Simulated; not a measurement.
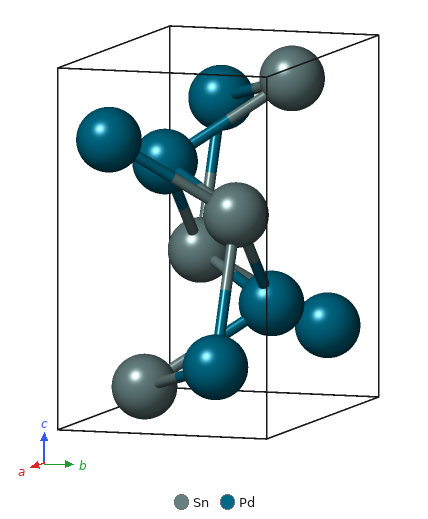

Ball-and-stick drawing of the structure, looking slightly off an axis. The conventional unit cell is drawn as a box. Cell: a = 6.15 Å, b = 3.91 Å, c = 6.46 Å, α = 90.00°, β = 90.00°, γ = 90.00°.

Origin of the cell: a structure as deposited in the Crystallography Open Database. Earlier steps of the study may have refined or changed the cell and positions. A calculation with the program used it as input.

Question: Describe the crystal.

Answer: Composition: SnPd. It is primitive orthorhombic, space group Pnma (No. 62). In the cell are 4 Sn, 4 Pd, which makes 4 formula units. Each Sn atom is coordinated by six Pd at about 2.7 to 2.8 Å. About every Pd there are six Sn at about 2.7 to 2.8 Å. The bonds build a three-dimensional framework.

Method: DFT r2SCAN, scalar-relativistic, plane waves, PAW; plane waves up to 500 eV, a 6×10×6 k-point grid, Gaussian smearing of 0.1 eV, no spin polarisation.

Question: Is it conducting or gapped at this level?

Answer: A metal: bands cross the Fermi level.

Question: How are the electrons shared out in a Bader analysis?

Answer: Sn +0.59 e; Pd -0.59 e.

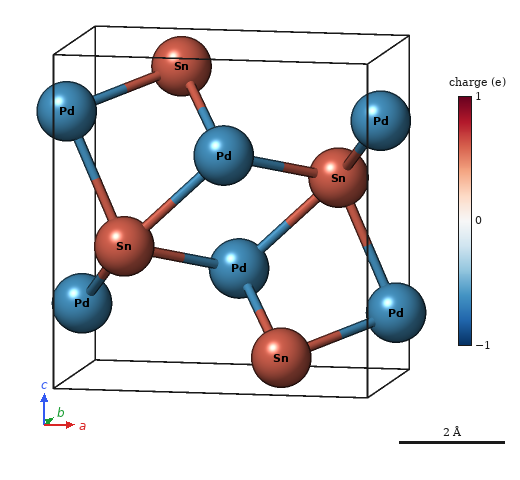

The atoms coloured by those charges. The run's cell of 8 atoms is drawn.

Question: Is the structure relaxed at this level of theory?

Answer: Yes. All forces vanish to within 0.01 eV/Å. The pressure is 0.0 GPa, close to zero.

The r2SCAN single point behind this (8 atoms in its input) took 5.9 min of wall time on 2 threads of AMD EPYC 7R43 (Zen 3), with a peak memory of 2.2 GiB. Command: `dft run input.yaml --threads 2 --pin off --max-ram 5120MiB --backend cpu --events-out ev --progress --plain --runs-dir out`. The host was shared with other jobs. The program was a development build.
